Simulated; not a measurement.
# What a change does: single-point calculation on ReW11S24

System: ReW11S24 (defect cell, 36 atoms in the cell).
Method of run 1: DFT PBE, scalar-relativistic, plane waves, PAW, spin-polarised.

The structure derives from a Materials Project entry. Text and figures count atoms from 1; the logs count them from 0 in places.

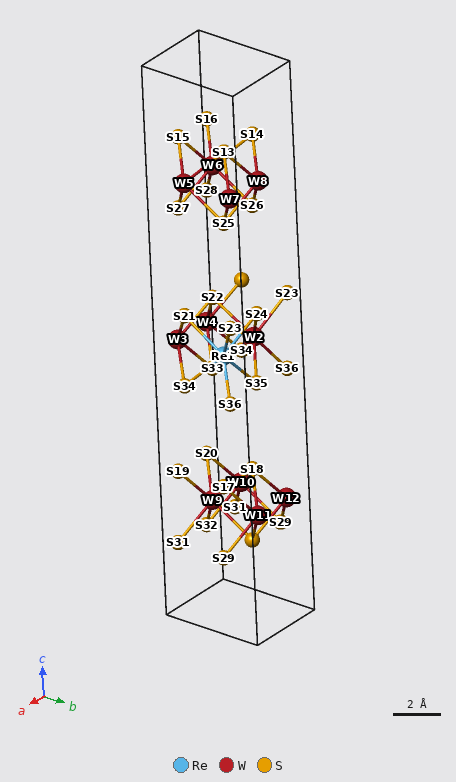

Figure 1. The structure as given in the input (ball-and-stick view of the cell of the calculation, with the vacuum cut short, seen slightly off an axis; atoms are numbered from 1 in the order of the input). An atom can appear more than once, as a periodic image.

**Input, run 1**
```yaml
crystal:
  lattice:
    - [-3.182954, -5.513038, 0.0]
    - [3.182954, -5.513038, 0.0]
    - [-1.591477, -2.756519, 28.532218]
  atoms:
    - { symbol: Re, position: [0.8584524816, 0.6743475319, 0.6595673609], spin: 0.2 }
    - { symbol: W, position: [0.3202744583, 0.6703071317, 0.6595665714] }
    - { symbol: W, position: [0.83845142, 0.1584592561, 0.659570925] }
    - { symbol: W, position: [0.3374277227, 0.1643674399, 0.6595662753] }
    - { symbol: W, position: [0.8758471945, 0.3325042383, 0.9182976651] }
    - { symbol: W, position: [0.3758459393, 0.3325059315, 0.9182888196] }
    - { symbol: W, position: [0.8758436393, 0.8325175439, 0.9182848346] }
    - { symbol: W, position: [0.3758454259, 0.8325110634, 0.9182926518] }
    - { symbol: W, position: [0.6347602428, 0.3324206635, 0.4012109599] }
    - { symbol: W, position: [0.1347739504, 0.3324188212, 0.4012017563] }
    - { symbol: W, position: [0.6347641133, 0.8324281673, 0.4012071318] }
    - { symbol: W, position: [0.1347554767, 0.8324328517, 0.4012150044] }
    - { symbol: S, position: [0.6816762452, 0.6658584081, 0.973309009] }
    - { symbol: S, position: [0.1816582204, 0.6658438655, 0.9733065046] }
    - { symbol: S, position: [0.6816619777, 0.1658348152, 0.9733092298] }
    - { symbol: S, position: [0.181683188, 0.1658457308, 0.9733097686] }
    - { symbol: S, position: [0.9405827611, 0.6657530863, 0.456232533] }
    - { symbol: S, position: [0.4405835075, 0.6657723747, 0.4562369437] }
    - { symbol: S, position: [0.9405915162, 0.165775846, 0.456233879] }
    - { symbol: S, position: [0.440571963, 0.1657525321, 0.4562353127] }
    - { symbol: S, position: [0.9734659376, 0.3366686558, 0.7138571692], spin: 0.2 }
    - { symbol: S, position: [0.4754182146, 0.3316308953, 0.7142500129] }
    - { symbol: S, position: [0.9739530129, 0.839471, 0.7180864406], spin: 0.2 }
    - { symbol: S, position: [0.4876471703, 0.822859019, 0.7129591315], spin: 0.2 }
    - { symbol: S, position: [0.7366876072, 0.6658380471, 0.8632667135] }
    - { symbol: S, position: [0.2366941772, 0.6658568393, 0.8632628329] }
    - { symbol: S, position: [0.7366991791, 0.1658589274, 0.8632656965] }
    - { symbol: S, position: [0.2366803511, 0.1658376393, 0.8632648282] }
    - { symbol: S, position: [0.9956118829, 0.665774194, 0.3461908596] }
    - { symbol: S, position: [0.4955914246, 0.6657593164, 0.3461935901] }
    - { symbol: S, position: [0.9955972811, 0.165750515, 0.3461908227] }
    - { symbol: S, position: [0.4956202571, 0.1657608278, 0.3461898137] }
    - { symbol: S, position: [0.5301266472, 0.3316381596, 0.6048822175] }
    - { symbol: S, position: [0.0277379393, 0.3366787594, 0.6052837663], spin: 0.2 }
    - { symbol: S, position: [0.541060697, 0.8228561143, 0.606165156], spin: 0.2 }
    - { symbol: S, position: [0.0324819865, 0.8394511274, 0.601058458], spin: 0.2 }
magnetization:
  spin_polarized: true
basis:
  ecutwfc: 420
  fft_grid_basis: typed
kpoints:
  mp_grid: { grid: [2, 2, 2] }
hamiltonian:
  xc: pbe
  pseudopotentials: { kind: paw }
scf:
  occupations: { method: gaussian, width: 0.05 }
output:
  forces: true
  stress: false
  eigenvalues: true
  bader: true
  write_density: true
  volumetric_format: npy
  populations: true
```

Launched with:
```bash
dft run input.yaml --threads 4 --pin off --max-ram 10240MiB --backend cpu --events-out ev --progress --plain --runs-dir out
```

Hardware: 4 threads of Arm Neoverse V2, 24 GiB of memory available, shared host.

**Output, shortened to warnings, some set-up lines, iterations and results (run 1)**
```
WARN: the starting moments were not kept: the SCF closed with an absolute magnetisation of 9.0e-6 μB, where they sum to 1.4 μB in size (7 sites). That is at most 0.1 of that sum. Measured as dr2_m measures the in/out step, that magnetisation stands 2.5e-12 eV from none, at or under the dr2_threshold of 1.0e-7 eV: it is no larger than a step whose dr2_m would equal this threshold. The system may …
Basis set: ecut = 420 eV, 19635 PW (Γ), exchange–correlation on 90×90×384 points (8 copies of the dense FFT grid, shifted against one another)
Symmetry: 1 space group operations
k-points: 8
[...]
SCF iter   1: F=—  HF=-146780.670316 eV  |F-HF|=—  |Δ(HF+E_count)|=         —  Δρ=1.85e-2 (↑1.84e-2 ↓1.85e-2)  dr2=1.54e1  dr2_m=4.97e-2  M=0.005 μB ∫|m|=0.104 μB  β_m=0.30  …
SCF iter   2: F=—  HF=-146779.231953 eV  |F-HF|=—  |Δ(HF+E_count)|=    1.44e0  Δρ=1.22e-2 (↑1.20e-2 ↓1.22e-2)  dr2=6.63e0  dr2_m=2.44e-2  M=0.008 μB ∫|m|=0.095 μB  β_m=0.52  …
SCF iter   3: F=—  HF=-146779.310054 eV  |F-HF|=—  |Δ(HF+E_count)|=   7.81e-2  Δρ=4.14e-3 (↑4.00e-3 ↓4.14e-3)  dr2=6.75e-1  dr2_m=1.87e-3  M=0.001 μB ∫|m|=0.042 μB  β_m=0.57  …
SCF iter   4: F=—  HF=-146779.367941 eV  |F-HF|=—  |Δ(HF+E_count)|=   5.79e-2  Δρ=1.37e-3 (↑1.36e-3 ↓1.37e-3)  dr2=1.24e-1  dr2_m=5.61e-5  M=-0.000 μB ∫|m|=0.021 μB  β_m=0.66 …
SCF iter   5: F=—  HF=-146779.372710 eV  |F-HF|=—  |Δ(HF+E_count)|=   4.77e-3  Δρ=8.95e-4 (↑8.94e-4 ↓8.95e-4)  dr2=8.90e-2  dr2_m=6.18e-6  M=-0.000 μB ∫|m|=0.008 μB  β_m=0.59 …
SCF iter   6: F=—  HF=-146779.365669 eV  |F-HF|=—  |Δ(HF+E_count)|=   7.04e-3  Δρ=2.81e-4 (↑2.81e-4 ↓2.79e-4)  dr2=5.64e-3  dr2_m=4.08e-6  M=-0.000 μB ∫|m|=0.004 μB  β_m=0.77 …
SCF iter   7: F=—  HF=-146779.368424 eV  |F-HF|=—  |Δ(HF+E_count)|=   2.76e-3  Δρ=1.02e-4 (↑1.01e-4 ↓1.02e-4)  dr2=8.58e-4  dr2_m=1.75e-7  M=-0.000 μB ∫|m|=0.001 μB  β_m=0.84 …
SCF iter   8: F=—  HF=-146779.368521 eV  |F-HF|=—  |Δ(HF+E_count)|=   9.74e-5  Δρ=6.48e-5 (↑6.48e-5 ↓6.43e-5)  dr2=4.61e-4  dr2_m=2.57e-8  M=0.000 μB ∫|m|=0.000 μB  β_m=0.71  …
SCF iter   9: F=—  HF=-146779.368466 eV  |F-HF|=—  |Δ(HF+E_count)|=   5.57e-5  Δρ=2.49e-5 (↑2.49e-5 ↓2.49e-5)  dr2=5.51e-5  dr2_m=2.02e-8  M=0.000 μB ∫|m|=0.000 μB  β_m=0.71  …
SCF iter  10: F=—  HF=-146779.368467 eV  |F-HF|=—  |Δ(HF+E_count)|=   1.02e-6  Δρ=1.18e-5 (↑1.17e-5 ↓1.18e-5)  dr2=1.33e-5  dr2_m=3.01e-9  M=0.000 μB ∫|m|=0.000 μB  β_m=0.68  …
SCF iter  11: F=—  HF=-146779.368469 eV  |F-HF|=—  |Δ(HF+E_count)|=   2.33e-6  Δρ=4.31e-6 (↑4.26e-6 ↓4.31e-6)  dr2=1.39e-6  dr2_m=3.19e-10  M=0.000 μB ∫|m|=0.000 μB  β_m=0.73 …
SCF iter  12: F=—  HF=-146779.368470 eV  |F-HF|=—  |Δ(HF+E_count)|=   4.10e-7  Δρ=1.42e-6 (↑1.41e-6 ↓1.42e-6)  dr2=1.21e-7  dr2_m=5.64e-11  M=-0.000 μB ∫|m|=0.000 μB  …
SCF iter  13: F=-146779.368470 eV  HF=-146779.368470 eV  |F-HF|=7.24e-8  |Δ(HF+E_count)|=   1.17e-7  Δρ=7.56e-7 (↑7.56e-7 ↓7.45e-7)  dr2=9.08e-8  dr2_m=4.50e-12  M=-0.000 μB …
SCF 1 converged in 13 iterations: F = -146779.368470 eV  dr2 = 9.08e-8
WARN: the starting moments were not kept: the SCF closed with an absolute magnetisation of 9.0e-6 μB, where they sum to 1.4 μB in size (7 sites). That is at most 0.1 of that sum. Measured as dr2_m measures the in/out step, that magnetisation stands 2.5e-12 eV from none, at or under the …
SCF converged after 13 iterations
Magnetization: -0.0000 μB (156.5000 up, 156.5000 down)
Absolute magnetization: 0.0000 μB (∫|ρ↑−ρ↓|, with the PAW one-centre terms)
Spin contamination: 0.0000 ħ² per cell (⟨S²⟩ above its minimum at these occupations)
[...]
```

For run 2 the input was changed thus:
```diff
+total_charge: 1
```

How does run 2 compare with run 1?

The total energies belong to different systems, so their difference says nothing on which is more stable or more accurate. The largest force goes from 0.015 to 1.369 eV/Å. A charged cell is computed with a uniform neutralising background, so its energy and pressure depend on the cell and aren't those of a real crystal. The SCF takes 24 iterations against 13. On the same kind of shared host run 2 took about 1.4 times as long.

**Output, shortened to warnings, some set-up lines, iterations and results (run 2)**
```
WARN: the starting moments were not kept: the SCF closed with an absolute magnetisation of 8.5e-4 μB, where they sum to 1.4 μB in size (7 sites). That is at most 0.1 of that sum. Measured as dr2_m measures the in/out step, that magnetisation stands 2.3e-8 eV from none, at or under the dr2_threshold of 1.0e-7 eV: it is no larger than a step whose dr2_m would equal this threshold. The system may …
Basis set: ecut = 420 eV, 19635 PW (Γ), exchange–correlation on 90×90×384 points (8 copies of the dense FFT grid, shifted against one another)
Symmetry: 1 space group operations
k-points: 8
[...]
SCF iter   1: F=—  HF=-146788.831391 eV  |F-HF|=—  |Δ(HF+E_count)|=         —  Δρ=1.77e-2 (↑1.77e-2 ↓1.77e-2)  dr2=3.01e1  dr2_m=3.92e-2  M=0.244 μB ∫|m|=0.275 μB  β_m=0.30  …
SCF iter   2: F=—  HF=-146785.276029 eV  |F-HF|=—  |Δ(HF+E_count)|=    3.56e0  Δρ=1.08e-2 (↑1.08e-2 ↓1.08e-2)  dr2=1.04e1  dr2_m=1.99e-2  M=0.251 μB ∫|m|=0.274 μB  β_m=0.45  …
SCF iter   3: F=—  HF=-146784.776535 eV  |F-HF|=—  |Δ(HF+E_count)|=   4.99e-1  Δρ=4.24e-3 (↑4.24e-3 ↓4.07e-3)  dr2=1.45e0  dr2_m=2.52e-3  M=0.223 μB ∫|m|=0.239 μB  β_m=0.58  …
SCF iter   4: F=—  HF=-146784.701753 eV  |F-HF|=—  |Δ(HF+E_count)|=   7.48e-2  Δρ=1.50e-3 (↑1.50e-3 ↓1.46e-3)  dr2=2.78e-1  dr2_m=5.59e-5  M=0.220 μB ∫|m|=0.235 μB  β_m=0.58  …
SCF iter   5: F=—  HF=-146784.656165 eV  |F-HF|=—  |Δ(HF+E_count)|=   4.56e-2  Δρ=8.76e-4 (↑8.76e-4 ↓8.76e-4)  dr2=8.79e-2  dr2_m=2.83e-5  M=0.213 μB ∫|m|=0.230 μB  β_m=0.78  …
[... 15 lines ...]
SCF iter  21: F=—  HF=-146784.654987 eV  |F-HF|=—  |Δ(HF+E_count)|=   1.42e-7  Δρ=1.06e-6 (↑1.06e-6 ↓1.04e-6)  dr2=1.13e-7  dr2_m=9.03e-10  M=0.005 μB ∫|m|=0.005 μB  β_m=0.56 …
SCF iter  22: F=—  HF=-146784.654987 eV  |F-HF|=—  |Δ(HF+E_count)|=   1.18e-8  Δρ=6.32e-7 (↑6.10e-7 ↓6.32e-7)  dr2=7.47e-8  dr2_m=5.39e-10  M=0.003 μB ∫|m|=0.003 μB  β_m=0.61 …
SCF iter  23: F=—  HF=-146784.654987 eV  |F-HF|=—  |Δ(HF+E_count)|=   2.10e-9  Δρ=4.52e-7 (↑4.33e-7 ↓4.52e-7)  dr2=1.19e-8  dr2_m=3.45e-10  M=0.003 μB ∫|m|=0.003 μB  β_m=0.65 …
SCF iter  24: F=-146784.654987 eV  HF=-146784.654987 eV  |F-HF|=2.85e-9  |Δ(HF+E_count)|=   6.08e-9  Δρ=2.78e-7 (↑2.78e-7 ↓2.49e-7)  dr2=4.13e-9  dr2_m=1.43e-10  M=0.001 μB …
SCF 1 converged in 24 iterations: F = -146784.654987 eV  dr2 = 4.13e-9
WARN: the starting moments were not kept: the SCF closed with an absolute magnetisation of 8.5e-4 μB, where they sum to 1.4 μB in size (7 sites). That is at most 0.1 of that sum. Measured as dr2_m measures the in/out step, that magnetisation stands 2.3e-8 eV from none, at or under the dr2_threshold …
SCF converged after 24 iterations
Magnetization: 0.0007 μB (156.0004 up, 155.9996 down)
Absolute magnetization: 0.0009 μB (∫|ρ↑−ρ↓|, with the PAW one-centre terms)
Spin contamination: 0.0000 ħ² per cell (⟨S²⟩ above its minimum at these occupations)
[...]
```

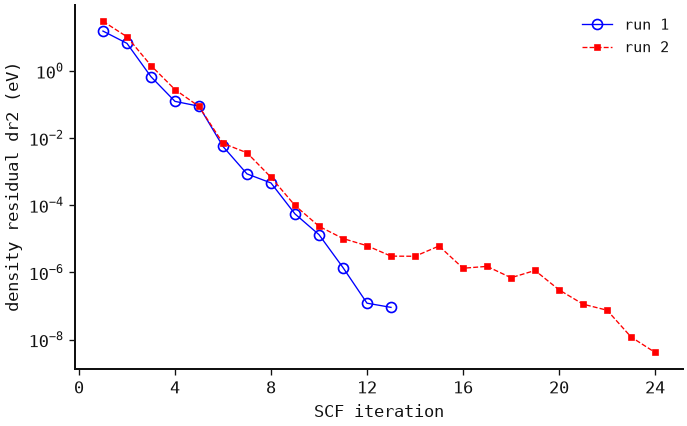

Figure 2. Convergence of the two runs: density residual dr2 against the SCF iteration. Run 1 takes 13 iterations in all, and run 2 takes 24.

**The two runs side by side**

| quantity | run 1 | run 2 |
| --- | --- | --- |
| outcome | converged | converged |
| free energy per atom (eV) | −4077.2047 | −4077.3515 |
| energy per atom, smearing taken to zero (eV) | −4077.2047 | −4077.3512 |
| gap on the mesh (eV) | 0.00 | 0.00 |
| net moment of the cell (μB) | 0.00 | 0.00 |
| absolute moment of the cell (μB) | 0.00 | 0.00 |
| largest force (eV/Å) | 0.015 | 1.369 |
| SCF iterations | 13 | 24 |
| irreducible k-points | 8 | 8 |
| plane waves at Γ | 19635 | 19635 |
| wall time (shared host) | 2.9 min | 4.2 min |

For both runs: Warnings: starting moments were lost or changed. Spin–orbit coupling is left out, which matters for Re and W. The k-point mesh may be coarse for a cell of this size, so the results may not be converged. For run 2: The cell is charged and computed with a neutralising background, so its energy and pressure depend on the cell and aren't those of a real crystal.
